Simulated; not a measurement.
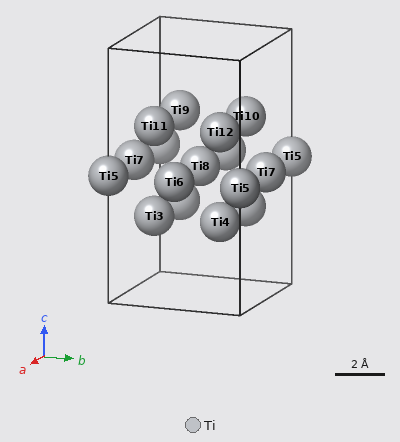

Fig. 1: The structure (spheres-only view of the cell of the calculation, with the vacuum cut short, seen slightly off an axis; atoms are numbered from 1 in the order of the input). An atom can appear more than once, as a periodic image.

# Ti: a changed input and its effect

System: Ti (slab, 12 atoms in the cell).
Method of run A: DFT PBE, scalar-relativistic, plane waves, PAW, PAW set soft_1, no spin polarisation.

The structure derives from an entry of the Crystallography Open Database. Text and figures count atoms from 1; the logs count them from 0 in places.

The input, run A:
```yaml
crystal:
  lattice:
    - [5.8150893847, 0.0, 0.0]
    - [0.0, 5.8150893847, 0.0]
    - [0.0, 0.0, 19.3059825436]
  atoms:
    - { symbol: Ti, position: [0.25, 0.25, 0.2071896621] }
    - { symbol: Ti, position: [0.25, 0.75, 0.2071896621] }
    - { symbol: Ti, position: [0.75, 0.25, 0.2071896621] }
    - { symbol: Ti, position: [0.75, 0.75, 0.2071896621] }
    - { symbol: Ti, position: [0.0, 0.0, 0.3057583574] }
    - { symbol: Ti, position: [0.0, 0.5, 0.3057583574] }
    - { symbol: Ti, position: [0.5, 0.0, 0.3057583574] }
    - { symbol: Ti, position: [0.5, 0.5, 0.3057583574] }
    - { symbol: Ti, position: [0.25, 0.25, 0.4043297214] }
    - { symbol: Ti, position: [0.25, 0.75, 0.4043297214] }
    - { symbol: Ti, position: [0.75, 0.25, 0.4043297214] }
    - { symbol: Ti, position: [0.75, 0.75, 0.4043297214] }
basis:
  ecutwfc: 420
kpoints:
  mp_grid: { grid: [5, 5, 1] }
hamiltonian:
  xc: pbe
  pseudopotentials: { kind: paw, paw: { folder: soft_1 } }
scf:
  occupations: { method: gaussian, width: 0.1 }
output:
  forces: true
  eigenvalues: true
efield:
  axis: 3
  dipole_correction: true
  ramp_width: 0.04
```

Command:
```bash
dft run input.yaml --threads 4 --pin off --max-ram 12288MiB --backend cpu --events-out ev --progress --plain --runs-dir out
```

Hardware: 4 threads of Arm Neoverse V1, 24 GiB of memory available, shared host.

Output, shortened to warnings, some set-up lines, iterations and results (run A):
```
Basis set: ecut = 420 eV, 12829 PW (Γ), exchange–correlation on 80×80×270 points (8 copies of the dense FFT grid, shifted against one another)
Symmetry: 32 space group operations
k-points: 6 of 25
Initial density: superposition of atomic densities (neutral atoms: chi_scale 0, normalization atom)
[...]
SCF iter   1: F=—  HF=-30006.683339 eV  |F-HF|=—  |Δ(HF+E_count)|=         —  Δρ=6.43e-2  dr2=1.73e2  ethr=3.10e-3  p=-0.000 e·Å  D=-1.51e-7 V/Å  ΔV_dip=0.00 eV  …
SCF iter   2: F=—  HF=-30078.270026 eV  |F-HF|=—  |Δ(HF+E_count)|=    7.16e1  Δρ=1.12e-1  dr2=2.13e3  ethr=3.10e-3  p=0.009 e·Å  D=2.52e-3 V/Å  ΔV_dip=-0.05 eV  …
SCF iter   3: F=—  HF=-29991.772299 eV  |F-HF|=—  |Δ(HF+E_count)|=    8.65e1  Δρ=2.21e-2  dr2=2.11e1  ethr=3.10e-3  p=0.001 e·Å  D=3.93e-4 V/Å  ΔV_dip=-0.01 eV  …
SCF iter   4: F=—  HF=-29989.904653 eV  |F-HF|=—  |Δ(HF+E_count)|=    1.87e0  Δρ=1.14e-2  dr2=6.90e0  ethr=3.10e-3  p=-0.030 e·Å  D=-8.18e-3 V/Å  ΔV_dip=0.16 eV  …
SCF iter   5: F=—  HF=-29989.450882 eV  |F-HF|=—  |Δ(HF+E_count)|=   4.54e-1  Δρ=6.89e-3  dr2=2.50e0  ethr=3.10e-3  p=-0.028 e·Å  D=-7.87e-3 V/Å  ΔV_dip=0.15 eV  …
[... 7 lines ...]
SCF iter  13: F=—  HF=-29988.515061 eV  |F-HF|=—  |Δ(HF+E_count)|=   3.24e-4  Δρ=3.85e-5  dr2=1.05e-5  ethr=5.11e-8  p=-0.000 e·Å  D=-8.18e-6 V/Å  ΔV_dip=0.00 eV  …
SCF iter  14: F=—  HF=-29988.515069 eV  |F-HF|=—  |Δ(HF+E_count)|=   7.80e-6  Δρ=2.08e-5  dr2=3.76e-6  ethr=7.31e-9  p=-0.000 e·Å  D=-5.42e-6 V/Å  ΔV_dip=0.00 eV  …
SCF iter  15: F=—  HF=-29988.515069 eV  |F-HF|=—  |Δ(HF+E_count)|=   2.32e-7  Δρ=6.07e-6  dr2=2.38e-7  ethr=2.61e-9  p=-0.000 e·Å  D=-1.99e-6 V/Å  ΔV_dip=0.00 eV  …
SCF iter  16: F=-29988.515069 eV  HF=-29988.515069 eV  |F-HF|=2.01e-8  |Δ(HF+E_count)|=   5.82e-7  Δρ=2.34e-6  dr2=2.94e-8  ethr=6.94e-11  p=-0.000 e·Å  D=-1.12e-6 V/Å  …
SCF 1 converged in 16 iterations: F = -29988.515069 eV  dr2 = 2.94e-8
SCF converged after 16 iterations
Free energy (F): -29988.515069 eV
Harris-Foulkes:  -29988.515069 eV  (|F-HF|=2.01e-8)
Internal energy: -29988.366990 eV  (E = F + TS)
E sigma→0 (E₀):  -29988.441029 eV
Entropy (-TS):   -0.148079 eV (-12.340 meV/atom)
Fermi energy:    1.673688 eV
Dipole field:    D = -0.000002 V/Å  (p = -0.000006 e·Å, saw-weighted, corrected)
Work function:   Φ+ = 3.9319 eV   Φ− = 3.9319 eV
Levels:          The Fermi level and band energies are counted from a zero that moves with the ramp; work functions are not
--- Per-component energies (eV) ---
  E_band       = -3548.007513
  E_kinetic    = 3372.371266
  E_local      = -101094.956788  (includes V_loc(G=0)·N_el)
  E_nonlocal   = 731.881613
  E_hartree    = 48634.967998
  E_xc         = -1385.853034
  E_vxc        = -1734.449683  (∫ρ·V_xc dr)
  E_paw        = -12509.552603  (= ΣΔE_a)
  E_vpaw       = -2092.794863  (= ΣTr[D̂ρ^β])
  E_aug_tail   = -0.000937  (compensation charges beyond the density's cutoff)
  E_efield     = 0.000000  (sawtooth field / dipole correction)
  E_vefield    = -0.000000  (∫n·V_field dr)
  E_ewald      = 32262.775495
  E_smearing   = -0.148079  (= −TS)
  E_closure    = -0.000000  (closes the sum)
  Σ components = -29988.515069   (vs F -29988.515069, Δ=0.00e0)
--- Forces (eV/Å), atoms counted from 1 ---
  atom   1  Ti     0.00000000     0.00000000     0.00509973
  atom   2  Ti     0.00000000     0.00000000     0.00509973
  atom   3  Ti     0.00000000     0.00000000     0.00509973
  atom   4  Ti     0.00000000     0.00000000     0.00509973
  atom   5  Ti     0.00000000     0.00000000     0.00023794
  atom   6  Ti     0.00000000     0.00000000     0.00023794
  atom   7  Ti     0.00000000     0.00000000     0.00023794
  atom   8  Ti     0.00000000     0.00000000     0.00023794
  atom   9  Ti    -0.00000000    -0.00000000    -0.00533243
  atom  10  Ti    -0.00000000    -0.00000000    -0.00533243
  atom  11  Ti    -0.00000000     0.00000000    -0.00533243
  atom  12  Ti    -0.00000000     0.00000000    -0.00533243
  max |Σ_I F_I| component: 2.10e-5 eV/Å
```

The input of run B differs as follows (lines with − go, lines with + come):
```diff
-  mp_grid: { grid: [5, 5, 1] }
+  mp_grid: { grid: [5, 4, 2] }
+  max_iter: 75
```

Predict how the results change.

The free energy of run B is 0.27 meV per atom higher, which comes mainly from the change of mesh; a solver setting shouldn't move a converged energy. The largest force goes from 0.005 to 0.034 eV/Å. The number of SCF iterations is the same. The irreducible k-points go from 6 to 18. On the same kind of shared host run B took about 2.6 times as long.

Output, shortened to warnings, some set-up lines, iterations and results (run B):
```
Warning: crystal.symmetry: narrowed to the stabiliser of the k-point mesh — unitary ops 32 → 16; excluded 16 operations that carry a point of the 5×4×2 mesh (shift [0, 0, 0]) off the mesh (the run samples exactly the mesh kpoints.mp_grid names, as under crystal.symmetry.detect: false, and its converged state has the mesh's symmetry, not the crystal's; ε∞, the Born charges and the force constants …
Basis set: ecut = 420 eV, 12829 PW (Γ), exchange–correlation on 80×80×270 points (8 copies of the dense FFT grid, shifted against one another)
Symmetry: 16 space group operations
k-points: 18 of 40
Initial density: superposition of atomic densities (neutral atoms: chi_scale 0, normalization atom)
[...]
SCF iter   1: F=—  HF=-30006.676869 eV  |F-HF|=—  |Δ(HF+E_count)|=         —  Δρ=6.45e-2  dr2=1.75e2  ethr=3.10e-3  p=-0.000 e·Å  D=-1.51e-7 V/Å  ΔV_dip=0.00 eV  …
SCF iter   2: F=—  HF=-30065.564986 eV  |F-HF|=—  |Δ(HF+E_count)|=    5.89e1  Δρ=1.05e-1  dr2=1.82e3  ethr=3.10e-3  p=0.008 e·Å  D=2.20e-3 V/Å  ΔV_dip=-0.04 eV  …
SCF iter   3: F=—  HF=-29991.525302 eV  |F-HF|=—  |Δ(HF+E_count)|=    7.40e1  Δρ=2.10e-2  dr2=2.08e1  ethr=3.10e-3  p=0.001 e·Å  D=2.69e-4 V/Å  ΔV_dip=-0.01 eV  …
SCF iter   4: F=—  HF=-29989.708801 eV  |F-HF|=—  |Δ(HF+E_count)|=    1.82e0  Δρ=9.23e-3  dr2=4.16e0  ethr=3.10e-3  p=-0.032 e·Å  D=-8.78e-3 V/Å  ΔV_dip=0.17 eV  …
SCF iter   5: F=—  HF=-29989.415188 eV  |F-HF|=—  |Δ(HF+E_count)|=   2.94e-1  Δρ=6.02e-3  dr2=2.67e0  ethr=2.89e-3  p=-0.029 e·Å  D=-7.94e-3 V/Å  ΔV_dip=0.15 eV  …
[... 7 lines ...]
SCF iter  13: F=—  HF=-29988.511846 eV  |F-HF|=—  |Δ(HF+E_count)|=   3.70e-4  Δρ=4.47e-5  dr2=2.28e-5  ethr=5.75e-8  p=-0.000 e·Å  D=-9.01e-6 V/Å  ΔV_dip=0.00 eV  …
SCF iter  14: F=—  HF=-29988.511856 eV  |F-HF|=—  |Δ(HF+E_count)|=   1.04e-5  Δρ=1.67e-5  dr2=2.54e-6  ethr=1.58e-8  p=-0.000 e·Å  D=-8.46e-6 V/Å  ΔV_dip=0.00 eV  …
SCF iter  15: F=—  HF=-29988.511857 eV  |F-HF|=—  |Δ(HF+E_count)|=   7.20e-7  Δρ=6.08e-6  dr2=2.33e-7  ethr=1.77e-9  p=-0.000 e·Å  D=-3.33e-6 V/Å  ΔV_dip=0.00 eV  …
SCF iter  16: F=-29988.511857 eV  HF=-29988.511857 eV  |F-HF|=1.97e-8  |Δ(HF+E_count)|=   2.74e-7  Δρ=2.42e-6  dr2=2.59e-8  ethr=6.94e-11  p=-0.000 e·Å  D=-2.26e-6 V/Å  …
SCF 1 converged in 16 iterations: F = -29988.511857 eV  dr2 = 2.59e-8
SCF converged after 16 iterations
Free energy (F): -29988.511857 eV
Harris-Foulkes:  -29988.511857 eV  (|F-HF|=1.97e-8)
Internal energy: -29988.359363 eV  (E = F + TS)
E sigma→0 (E₀):  -29988.435610 eV
Entropy (-TS):   -0.152494 eV (-12.708 meV/atom)
Fermi energy:    1.672328 eV
Dipole field:    D = 0.000026 V/Å  (p = 0.000092 e·Å, saw-weighted, corrected)
Work function:   Φ+ = 3.9454 eV   Φ− = 3.9459 eV
Levels:          The Fermi level and band energies are counted from a zero that moves with the ramp; work functions are not
--- Per-component energies (eV) ---
  E_band       = -3550.053501
  E_kinetic    = 3372.908131
  E_local      = -101093.600184  (includes V_loc(G=0)·N_el)
  E_nonlocal   = 732.080656
  E_hartree    = 48633.082917
  E_xc         = -1385.867147
  E_vxc        = -1734.469368  (∫ρ·V_xc dr)
  E_paw        = -12509.738292  (= ΣΔE_a)
  E_vpaw       = -2093.143220  (= ΣTr[D̂ρ^β])
  E_aug_tail   = -0.000937  (compensation charges beyond the density's cutoff)
  E_efield     = 0.000000  (sawtooth field / dipole correction)
  E_vefield    = 0.000000  (∫n·V_field dr)
  E_ewald      = 32262.775495
  E_smearing   = -0.152494  (= −TS)
  E_closure    = -0.000000  (closes the sum)
  Σ components = -29988.511857   (vs F -29988.511857, Δ=0.00e0)
--- Forces (eV/Å), atoms counted from 1 ---
  atom   1  Ti     0.00000000     0.00000000     0.03323476
  atom   2  Ti     0.00000000     0.00000000     0.03323476
  atom   3  Ti     0.00000000    -0.00000000     0.03323476
  atom   4  Ti     0.00000000     0.00000000     0.03323476
  atom   5  Ti    -0.00000000     0.00000000     0.00024913
  atom   6  Ti     0.00000000    -0.00000000     0.00024913
  atom   7  Ti     0.00000000    -0.00000000     0.00024913
  atom   8  Ti     0.00000000     0.00000000     0.00024913
  atom   9  Ti     0.00000000     0.00000000    -0.03350580
  atom  10  Ti    -0.00000000     0.00000000    -0.03350580
  atom  11  Ti     0.00000000     0.00000000    -0.03350580
  atom  12  Ti     0.00000000     0.00000000    -0.03350580
  max |Σ_I F_I| component: 8.76e-5 eV/Å
```

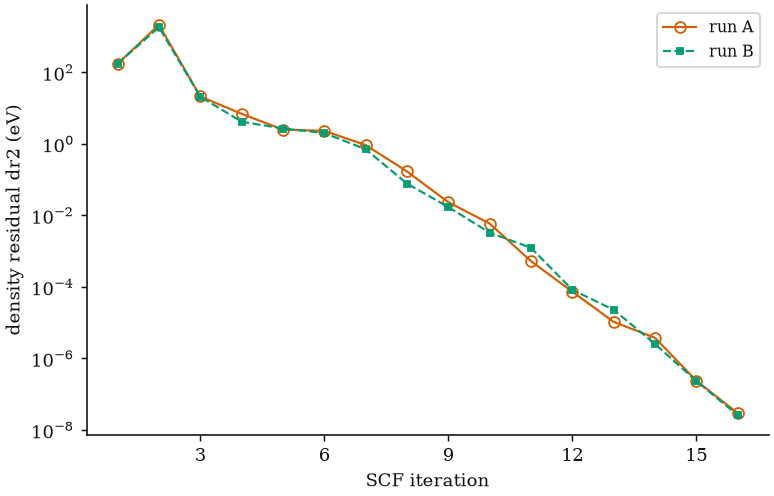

Fig. 2: Convergence of the two runs: density residual dr2 against the SCF iteration. Run A takes 16 iterations in all, and run B takes 16.

The two runs side by side:

| quantity | run A | run B |
| --- | --- | --- |
| outcome | converged | converged |
| free energy per atom (eV) | −2499.0429 | −2499.0427 |
| energy per atom, smearing taken to zero (eV) | −2499.0368 | −2499.0363 |
| gap on the mesh (eV) | 0.00 | 0.00 |
| work function (eV) | 3.93 | – |
| largest force (eV/Å) | 0.005 | 0.034 |
| SCF iterations | 16 | 16 |
| irreducible k-points | 6 | 18 |
| plane waves at Γ | 12829 | 12829 |
| wall time (shared host) | 21 s | 53 s |

For run B: This input holds a deliberate fault: a mesh that breaks the symmetry (`kpoints.mp_grid.grid`). It hardly changed the energy here: the run converged to that of the sound run within 1 meV per atom. Warnings: the k-point mesh lowers the symmetry that the run can use.
